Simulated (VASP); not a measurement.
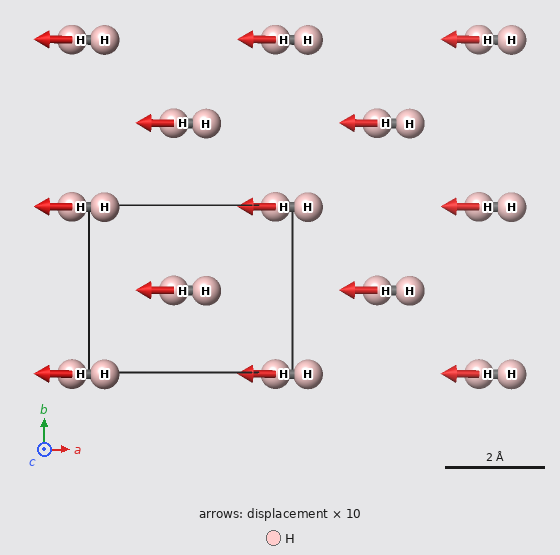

This is a relaxation of a crystal of H (set up in P-1). The starting structure is drawn; red arrows show the displacements, magnified 10 times.

The picture is a ball-and-stick view of the conventional cell (2 times the calculation's cell), repeated 2 × 2 × 1 with one cell outlined, seen along the c axis. Lengths and directions refer to the drawn axes.

The run lets the atoms move in a fixed cell, from this start: atoms moved at random by about 0.1 A. 1 atoms are held fixed.

Computed with VASP 6.6.1, Kohn-Sham DFT of a periodic cell, B3LYP with D3(BJ), VASP PAW PBE potentials, recommended.

The input:
```
PREC = Accurate
ENCUT = 520
EDIFF = 1E-7
ISMEAR = 0
SIGMA = 0.01
LREAL = Auto
LASPH = True
NELM = 80
ALGO = Normal
ISIF = 2
LWAVE = False
LCHARG = False
GGA = B3
LHFCALC = True
AEXX = 0.2
AGGAX = 0.72
AGGAC = 0.81
ALDAC = 0.19
PRECFOCK = Fast
HFRCUT = -1
IVDW = 12
IBRION = 1
NSW = 40
EDIFFG = -0.02
POTIM = 0.2
ISTART = 1
```

Launched with:
```bash
cat potpaw_PBE.64/H/POTCAR > POTCAR
cp INCAR.step1 INCAR
mpirun -np 1 vasp_std > vasp.out
cp INCAR.step2 INCAR
mpirun -np 1 vasp_std > vasp.out
```

Describe the change and its energy.

Over 3 geometry steps the energy falls by 65.9 meV per atom. Largest force component: 3.7 eV/Å at the start, 0.0047 eV/Å at the end. The largest move is that of an H atom, 0.078 Å roughly along [−1 0 −1]. The lattice vectors keep their values. Some distances before and after: H–H 0.663 → 0.741 Å. The space group stays P-1 (No. 2).

The B3LYP+D3(BJ) relaxation behind this (2 atoms in its input) took 2.5 min (wall time) on one MPI rank of Intel Xeon 6975P-C (Granite Rapids). The host was shared, so the time is rough.
